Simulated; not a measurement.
Take the following structure.

```
Si O
1.0
     7.92398    0.00000    0.00000
    -3.96199    6.86236    0.00000
     0.00000    0.00000    7.81956
Si O
9 18
Cartesian
  1.7065 0.0000 3.9098
  7.0707 1.4779 3.9098
  3.1087 5.3845 3.9098
  5.6685 2.2875 6.5163
  3.1087 3.7653 6.5163
  3.1087 0.8096 6.5163
  1.7065 4.5749 1.3033
  -0.8533 6.0528 1.3033
  -0.8533 3.0970 1.3033
  6.4107 0.0000 3.9098
  4.7186 5.5518 3.9098
  0.7566 1.3105 3.9098
  2.6407 4.5759 2.6065
  -1.3212 6.8614 2.6065
  -1.3195 2.2875 2.6065
  2.4487 2.2875 6.5163
  4.7186 0.9769 6.5163
  4.7186 3.5980 6.5163
  2.6407 0.0010 5.2130
  6.6027 2.2865 5.2130
  2.6425 4.5749 5.2130
  -1.5133 4.5749 1.3033
  0.7566 3.2644 1.3033
  0.7566 5.8855 1.3033
  6.6027 2.2885 0.0000
  2.6407 4.5739 0.0000
  2.6425 0.0000 0.0000
```

Characterise the structure given above.

Chemical formula SiO$_{2}$. Space group R32 (No. 155), lattice rhombohedral (trigonal R). It has 27 atoms to the cell (9 Si, 18 O). Si bonds to four O in a tetrahedral arrangement at 1.60 to 1.62 Å. Around each O lie two Si in a bent arrangement at 1.60 to 1.62 Å. The bonds build a three-dimensional framework.

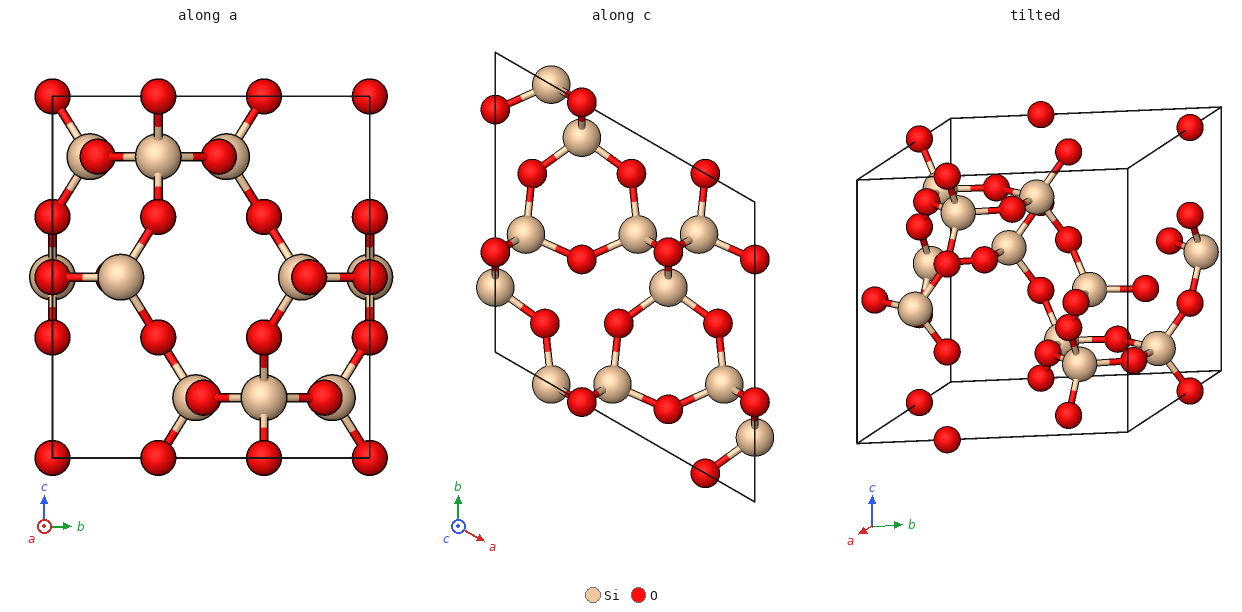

Drawn in the ball-and-stick manner and seen along the a axis, along the c axis and slightly off an axis. The frame is the conventional unit cell; atoms at its boundary are shown with their periodic copies. Colours: silicon light orange, oxygen red.

The structure was taken from a structure listed in the Materials Project. Earlier steps of the study, as a rule a relaxation of our own, may have changed the cell and positions, so they can lie some per cent off the listed ones. A calculation with the program used it as input.

Run time: the run behind this (9 atoms in its input, 3 SCF iterations) took 5.8 min on 4 threads of Arm Neoverse V1, with a peak memory of 1.7 GiB. The command was `dft run input.yaml --threads 4 --pin off --max-ram 12288MiB --backend cpu --events-out ev --progress --plain --runs-dir out`. The host was shared, and the program was a development build.
